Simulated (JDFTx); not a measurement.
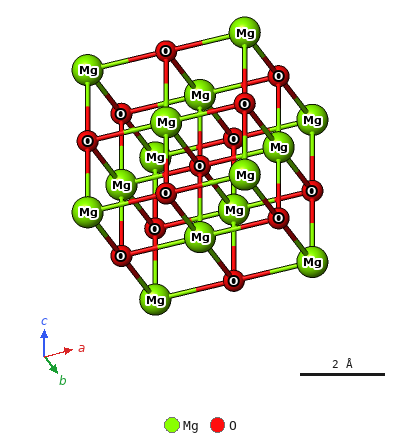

Fig. 1: The input geometry (ball-and-stick view of the cell 4 times as large as that of the calculation, set on its symmetry axes, seen at an oblique angle). An atom can appear more than once, as a periodic image. Near neighbours in the periodic cell (some may lie outside the picture): Mg has 6 O at 2.05 Å; O has 6 Mg at 2.05 Å.

Run report: MgO, single-point calculation at one volume of an equation of state

MgO (Fm-3m, 2 atoms in the cell), computed with Kohn-Sham DFT of a periodic cell, r2SCAN, SG15-PBE-1.2, no spin polarisation (JDFTx 1.7.0 (patched build)).

The structure derives from a Materials Project entry. It belongs to a series of runs on one base structure; here: volume scaled by 0.94.

**Output**
```
*************** JDFTx 1.7.0 (patched build) ***************

Input parsed successfully to the following command list (including defaults):
[... the input with its defaults ...]

---------- Setting up symmetries ----------

Found 48 point-group symmetries of the bravais lattice
Found 48 space-group symmetries with basis
Applied RMS atom displacement 0 bohrs to make symmetries exact.

---------- Initializing the Grid ----------
R =
[            0      3.88186      3.88186  ]
[      3.88186            0      3.88186  ]
[      3.88186      3.88186            0  ]
unit cell volume = 116.991
G =
[    -0.8093     0.8093     0.8093  ]
[     0.8093    -0.8093     0.8093  ]
[     0.8093     0.8093    -0.8093  ]
Minimum fftbox size, Smin = [  52  52  52  ]
Chosen fftbox size, S = [  54  54  54  ]

---------- Initializing tighter grid for wavefunction operations ----------
R =
[            0      3.88186      3.88186  ]
[      3.88186            0      3.88186  ]
[      3.88186      3.88186            0  ]
unit cell volume = 116.991
G =
[    -0.8093     0.8093     0.8093  ]
[     0.8093    -0.8093     0.8093  ]
[     0.8093     0.8093    -0.8093  ]
Minimum fftbox size, Smin = [  36  36  36  ]
Chosen fftbox size, S = [  36  36  36  ]

---------- Exchange Correlation functional ----------
Initialized LibXC exchange functional 'Re-regularized SCAN exchange by Furness et al'
Initialized LibXC correlation functional 'Re-regularized SCAN correlation by Furness et al'

---------- Setting up pseudopotentials ----------
Width of ionic core gaussian charges (only for fluid interactions / plotting) set to 0

Reading pseudopotential file 'pseudo/Mg.upf':
  'Mg' pseudopotential, 'PBE' functional
  Generated using ONCVPSP code by D. R. Hamann
  10 valence electrons, 0 orbitals, 4 projectors, 602 radial grid points, with lMax = 1
  Core radius for overlap checks: 2.17 bohrs.

Reading pseudopotential file 'pseudo/O.upf':
  'O' pseudopotential, 'PBE' functional
  Generated using ONCVPSP code by D. R. Hamann
  6 valence electrons, 0 orbitals, 4 projectors, 602 radial grid points, with lMax = 1
  Core radius for overlap checks: 1.29 bohrs.

Initialized 2 species with 2 total atoms.

Folded 1 k-points by 11x11x11 to 1331 k-points.

---------- Setting up k-points, bands, fillings ----------
Reduced to 56 k-points under symmetry.
Computing the number of bands and number of electrons
Calculating initial fillings.
nElectrons:  16.000000   nBands: 14   nStates: 56

----- Setting up reduced wavefunction bases (one per k-point) -----
average nbasis = 1975.389 , ideal nbasis = 1975.603

---------- Setting up ewald sum ----------
Optimum gaussian width for ewald sums = 1.763075 bohr.
Real space sum over 1331 unit cells with max indices [  5  5  5  ]
Reciprocal space sum over 2197 terms with max indices [  6  6  6  ]

---------- Allocating electronic variables ----------
Initializing wave functions:  (No orbitals for LCAO)  bandwidth-limited random numbers

Setting the auxilliary hamiltonian equal to the subspace hamiltonian.

-------- Electronic minimization -----------
Will mix electronic and kinetic density at each iteration.
	FillingsUpdate:  mu: +1.121505439  nElectrons: 16.000000
	FillingsUpdate:  mu: -0.000000000  nElectrons: 16.000000
SCF: Cycle:  0   F: -68.548682875693089   dF: -2.765e+01   |Residual|: 9.636e+00   |deigs|: 1.870e+00
	FillingsUpdate:  mu: +0.100000000  nElectrons: 16.000000
SCF: Cycle:  1   F: -69.293674000625288   dF: -7.450e-01   |Residual|: 9.306e+00   |deigs|: 4.011e-01
	FillingsUpdate:  mu: +0.530763037  nElectrons: 16.000000
SCF: Cycle:  2   F: -70.226404938427947   dF: -9.327e-01   |Residual|: 2.045e+00   |deigs|: 7.870e-01
	FillingsUpdate:  mu: +0.548498074  nElectrons: 16.000000
SCF: Cycle:  3   F: -70.438242582075077   dF: -2.118e-01   |Residual|: 2.257e+00   |deigs|: 2.449e-01
	FillingsUpdate:  mu: +0.543714315  nElectrons: 16.000000
SCF: Cycle:  4   F: -70.465966612679097   dF: -2.772e-02   |Residual|: 1.538e+00   |deigs|: 1.628e-02
	FillingsUpdate:  mu: +0.523943558  nElectrons: 16.000000
SCF: Cycle:  5   F: -70.491682347938237   dF: -2.572e-02   |Residual|: 3.325e-01   |deigs|: 5.965e-02
	FillingsUpdate:  mu: +0.524384644  nElectrons: 16.000000
SCF: Cycle:  6   F: -70.491717138007800   dF: -3.479e-05   |Residual|: 2.897e-01   |deigs|: 3.404e-03
	FillingsUpdate:  mu: +0.530979298  nElectrons: 16.000000
SCF: Cycle:  7   F: -70.492858760981136   dF: -1.142e-03   |Residual|: 5.069e-02   |deigs|: 1.945e-02
	FillingsUpdate:  mu: +0.532322059  nElectrons: 16.000000
SCF: Cycle:  8   F: -70.492907045534309   dF: -4.828e-05   |Residual|: 6.843e-02   |deigs|: 2.276e-03
	FillingsUpdate:  mu: +0.532140920  nElectrons: 16.000000
SCF: Cycle:  9   F: -70.492919986032518   dF: -1.294e-05   |Residual|: 1.492e-02   |deigs|: 2.370e-03
	FillingsUpdate:  mu: +0.532082973  nElectrons: 16.000000
SCF: Cycle: 10   F: -70.492923487008795   dF: -3.501e-06   |Residual|: 6.366e-03   |deigs|: 3.348e-04
	FillingsUpdate:  mu: +0.532063441  nElectrons: 16.000000
SCF: Cycle: 11   F: -70.492923901815345   dF: -4.148e-07   |Residual|: 2.581e-03   |deigs|: 2.445e-04
	FillingsUpdate:  mu: +0.532071097  nElectrons: 16.000000
SCF: Cycle: 12   F: -70.492923931841062   dF: -3.003e-08   |Residual|: 1.025e-04   |deigs|: 1.121e-04
	FillingsUpdate:  mu: +0.532073701  nElectrons: 16.000000
SCF: Cycle: 13   F: -70.492923933322771   dF: -1.482e-09   |Residual|: 6.806e-05   |deigs|: 2.384e-05
	FillingsUpdate:  mu: +0.532073103  nElectrons: 16.000000
SCF: Cycle: 14   F: -70.492923933558586   dF: -2.358e-10   |Residual|: 6.635e-05   |deigs|: 2.053e-05
	FillingsUpdate:  mu: +0.532072879  nElectrons: 16.000000
SCF: Cycle: 15   F: -70.492923933599442   dF: -4.086e-11   |Residual|: 3.431e-05   |deigs|: 1.802e-05
SCF: Converged (|Delta E|<1.000000e-09 for 2 iters).

Setting wave functions to eigenvectors of Hamiltonian

# Stress tensor in Cartesian coordinates [Eh/a0^3]:
[ -0.000502948            0            0  ]
[            0 -0.000502948            0  ]
[            0            0 -0.000502948  ]

# Ionic positions in lattice coordinates:
ion Mg   0.000000000000000   0.000000000000000   0.000000000000000 1
ion O   0.500000000000000   0.500000000000000   0.500000000000000 1

# Forces in Cartesian coordinates:
force Mg  -0.000000000000000   0.000000000000000  -0.000000000000000 1
force O  -0.000000000000000  -0.000000000000000   0.000000000000000 1

# Energy components:
   Eewald =      -48.5790707147264627
       EH =       15.2838766318831016
     Eloc =      -53.3687546215550057
      Enl =       -9.5199980552758650
      Exc =      -10.7403925869977197
       KE =       36.4314154130725001
-------------------------------------
     Etot =      -70.4929239335994424
       TS =        0.0000000000000014
-------------------------------------
        F =      -70.4929239335994424

IonicMinimize: Iter:   0  F: -70.492923933599442  |grad|_K:       -nan
IonicMinimize: None of the convergence criteria satisfied after 0 iterations.

Dumping 'run.eigStats' ...
	eMin: -2.411369 at state 0 ( [ +0.000000 +0.000000 +0.000000 ] spin 0 )
	HOMO: +0.345159 at state 0 ( [ +0.000000 +0.000000 +0.000000 ] spin 0 )
	mu  : +0.532073
	LUMO: +0.577376 at state 0 ( [ +0.000000 +0.000000 +0.000000 ] spin 0 )
	eMax: +1.409157 at state 32 ( [ +0.000000 +0.363636 -0.454545 ] spin 0 )
	HOMO-LUMO gap: +0.232217
	Optical gap  : +0.232217 at state 0 ( [ +0.000000 +0.000000 +0.000000 ] spin 0 )
Done!
```

This output came from the following input.

**The input**
```
lattice \
    0.0000000000     3.8818629976     3.8818629976 \
    3.8818629976     0.0000000000     3.8818629976 \
    3.8818629976     3.8818629976     0.0000000000
coords-type Lattice
ion Mg     0.0000000000     0.0000000000     0.0000000000 1
ion O      0.5000000000     0.5000000000     0.5000000000 1

ion-species pseudo/Mg.upf
ion-species pseudo/O.upf
elec-cutoff 50 400
elec-ex-corr mgga-x-r2scan mgga-c-r2scan
kpoint-folding 11 11 11
elec-smearing Fermi 0.0018374661
elec-n-bands 14
electronic-SCF nIterations 100 energyDiffThreshold 1e-09
electronic-minimize nIterations 30 energyDiffThreshold 1e-7
forces-output-coords Cartesian

dump-name run.$VAR
dump End Ecomponents EigStats BandEigs Kpoints Forces Stress ElecDensity KEdensity
```

Launched with:
```bash
jdftx -c 1 -i MgO.in -o MgO.out
```

**Summary**

```json
{"quantity": "outcome", "value": "converged"}
{"quantity": "space group (tolerance 0.01 Å)", "value": "Fm-3m (225)"}
{"quantity": "electrons treated", "value": "16"}
{"quantity": "free energy", "value": "−1918.2102 eV"}
{"quantity": "gap on the k-point mesh", "value": "6.32 eV"}
{"quantity": "pressure", "value": "14.80 GPa"}
{"quantity": "largest force (length of the vector)", "value": "under 0.001 eV/Å"}
{"quantity": "hardware", "value": "1 thread of Intel Xeon (Granite Rapids), 96 GiB of memory available, shared host"}
{"quantity": "wall time", "value": "1.9 min"}
{"quantity": "peak memory", "value": "0.15 GiB"}
```

**Notes**

Points of doubt noted for this run: metagga forces on grid. The cell is under a pressure of 14.8 GPa at this level, so it is not at its volume of zero pressure.
